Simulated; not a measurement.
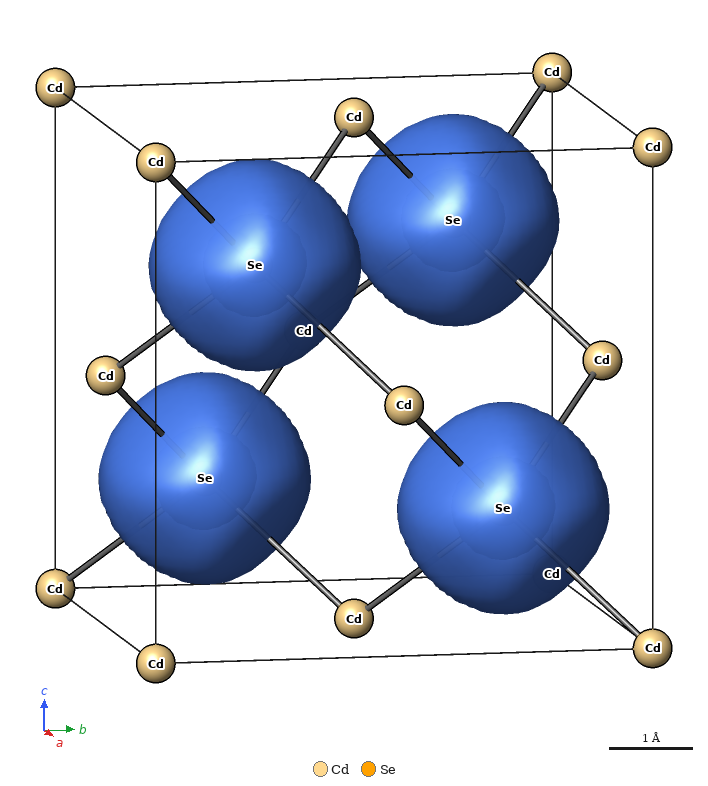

Figure 1: CdSe. Isosurface of the ELF at 0.7 (blue), seen slightly off an axis. Only the valence region is drawn (cores and ρ < 0.01 e/Å³ removed). Sticks mark near contacts.

Space group F-43m; a cell that goes back to a database of computed crystals (as listed there, or changed since), not necessarily the ambient phase; started from the database structure prototype, which need not be the ambient phase.

Level of theory: DFT, r2SCAN, plane waves, PAW.

Describe the localisation domains.

The surface consists of four regions wrapped around Se (the valence shell of each), counted in one cell of 8 atoms. Any copies at cell faces, edges or corners count once.

Values along some short contacts:
Cd–Se (2.66 Å): the ELF is about 0.40 at the midpoint.

Does the calculation make it a metal, or give it a gap?

It is gapped, with a Kohn–Sham gap of 1.0 eV at the computed k-points, an upper bound to the gap of this method.

Time and hardware: the r2SCAN single point behind this (2 atoms in its input) took 6 s (wall time) on 2 threads of Arm Neoverse V1. Command: `dft run input.yaml --threads 2 --pin off --max-ram 4608MiB --backend cpu --events-out ev --progress --plain --runs-dir out`. The host was shared, and the program was a development build.
